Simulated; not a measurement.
This input was run:

```yaml
crystal:
  lattice:
    - [3.9755720963, 2.29529762, 2.6165425814]
    - [-3.9755720963, 2.29529762, 2.6165425814]
    - [0.0, -4.59059524, 2.6165425814]
  atoms:
    - { symbol: Si, position: [0.28432908, 0.5, 0.71567092] }
    - { symbol: Si, position: [0.5, 0.71567092, 0.28432908] }
    - { symbol: Si, position: [0.71567092, 0.28432908, 0.5] }
    - { symbol: O, position: [0.333518335, 0.666481665, 0.0] }
    - { symbol: O, position: [0.666481665, 0.0, 0.333518335] }
    - { symbol: O, position: [0.0, 0.333518335, 0.666481665] }
    - { symbol: O, position: [0.69051177, 0.5, 0.30948823] }
    - { symbol: O, position: [0.5, 0.30948823, 0.69051177] }
    - { symbol: O, position: [0.30948823, 0.69051177, 0.5] }
hamiltonian:
  xc: pbe
  pseudopotentials: { kind: paw }
kpoints:
  mp_grid: { grid: [5, 5, 5] }
  band_path:
    path:
      - [0.0, 0.0, 0.0]
      - [0.4416253284, -0.5583746716, 0.4416253284]
      - [0.5, -0.5, 0.5]
      - [0.3832506568, 0.3832506568, 0.3832506568]
      - [0.0, 0.0, 0.0]
      - [0.5, -0.5, 0.0]
      - [0.5583746716, -0.4416253284, -0.4416253284]
      - [0.6167493432, -0.3832506568, -0.3832506568]
      - [0.5, 0.0, 0.0]
      - [0.5, -0.5, 0.5]
    npoints: 10
scf:
  occupations: { method: fermi_dirac, width: 0.05 }
  n_extra_bands: 22
output:
  forces: true
  stress: true
  eigenvalues: true
  fatbands: false
```

System: SiO2, space group R32 (No. 155), 9 atoms in the primitive cell.

Computed with an electronic-structure code: PBE, built-in PAW, no spin polarisation, no spin-orbit coupling, 5×5×5 k mesh, 420 eV cutoff, Fermi-Dirac smearing of 0.05 eV.

What does the calculation give for the electronic structure? The path is Γ–P–Z–Q–Γ–F–P1–Q1–L–Z.

The material is gapped. The gap along this path is 5.71 eV, from the valence-band top between Q and Γ to the conduction-band bottom at Γ; the smallest direct gap, at Γ, is only slightly larger at 5.73 eV. At Γ the top valence band lies only 0.02 eV lower. The top valence band spans 0.8 eV and the lowest conduction band 3.1 eV. The direct gaps are 9.04 eV at Q1, 9.32 eV at P1 and 8.18 eV at F. Within the window shown, the tallest peak of the filled states lies 0.9 eV under the valence-band top, at about 11 states per eV and cell.

LDA, GGA and most meta-GGA functionals understate gaps. The cell is at 4 GPa in this functional. The usual form of SiO2 is α-quartz. In reduced coordinates of the cell that was run, P is (0.442, −0.558, 0.442), Z is (0.5, −0.5, 0.5), Q is (0.383, 0.383, 0.383), F is (0.5, −0.5, 0), P1 is (0.558, −0.442, −0.442), Q1 is (0.617, −0.383, −0.383) and L is (0.5, 0, 0).

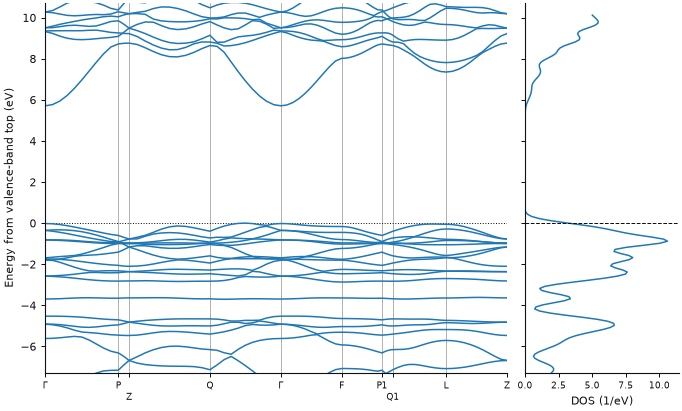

Band structure and density of states. Energies are counted from the top of the valence band. The path runs straight from each named point to the next. The DOS curve is built from the levels of the k mesh with Gaussians 0.55 eV wide, which also blur the band edges; ripples of that width can come from the mesh.

The PBE band structure behind this (9 atoms in its input) needed 12 s of wall time on 4 threads of Intel Xeon at 2.7 GHz. Launch command: `dft run input.yaml --threads 4 --pin off --max-ram 11264MiB --backend cpu --events-out ev --progress --plain --runs-dir out`. The host was shared, and the program was a development build.
